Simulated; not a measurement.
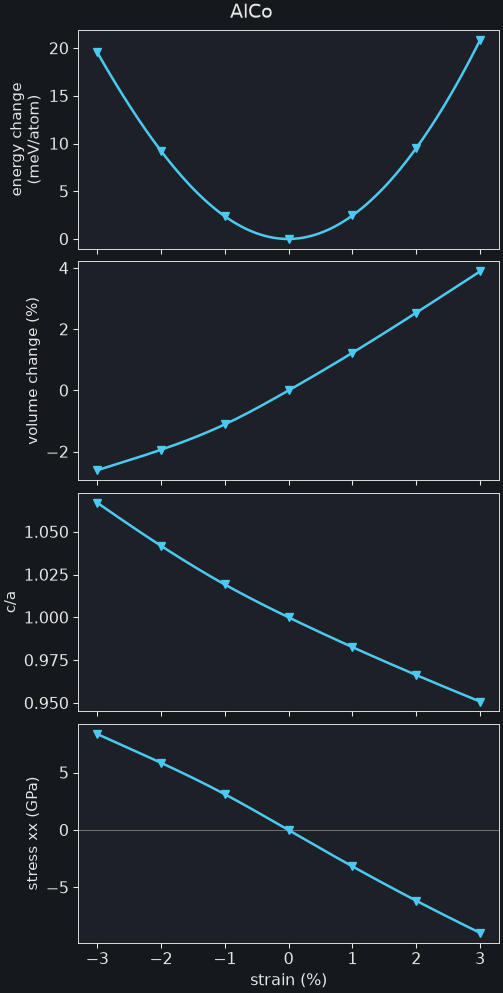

Calculation: energy, stress and cell of a relaxed crystal along a series of strains, atoms and what the cell freedom names relaxed within the symmetry; stress is positive in compression; plane waves with PAW datasets, Γ-centred k mesh; energies extrapolated to zero smearing. Level: PBE, no spin polarisation.

```csv
setting,value
wave cutoff,420 eV
k mesh,18×18×18
occupations,Gaussian
smearing width,0.1 eV
strain kind,biaxial in the ab plane
cell freedom,length and tilt of c free
```

Cell as given: a = 2.852 Å, b = 2.852 Å, c = 2.852 Å, α = 90.00°, β = 90.00°, γ = 90.00°; 2 atoms.

Figure. Energy change, volume change, c/a and stress xx against strain for AlCo, space group Pm-3m (No. 221).

The stress yy equals the stress xx.

The energy rises on both sides of the starting structure, which is therefore the lowest of these points. The energy change is 19.57 meV/atom at strain −3 % and 20.84 meV/atom at 3 %; the lowest computed point is at strain 0 % (0.00 meV/atom). The volume change rises from −2.61 % at strain −3 % to 3.89 % at 3 %. The c/a falls from 1.0670 at strain −3 % to 0.9508 at 3 %. The stress xx falls from 8.36 GPa at strain −3 % to −8.97 GPa at 3 %, and changes sign near 0 %.

Keep in mind: no spin polarisation, a magnetic state may lie lower.

Wall time of the runs with 2 atoms in the input: PBE single point, 2.5 s on one thread of AMD EPYC 7R13 (Zen 3); PBE cell relaxation (6 runs), 22 to 37 s each on one thread of Intel Xeon 6975P-C (Granite Rapids). Each time covers all that its run computed. The hosts were shared, and the program was a development build.
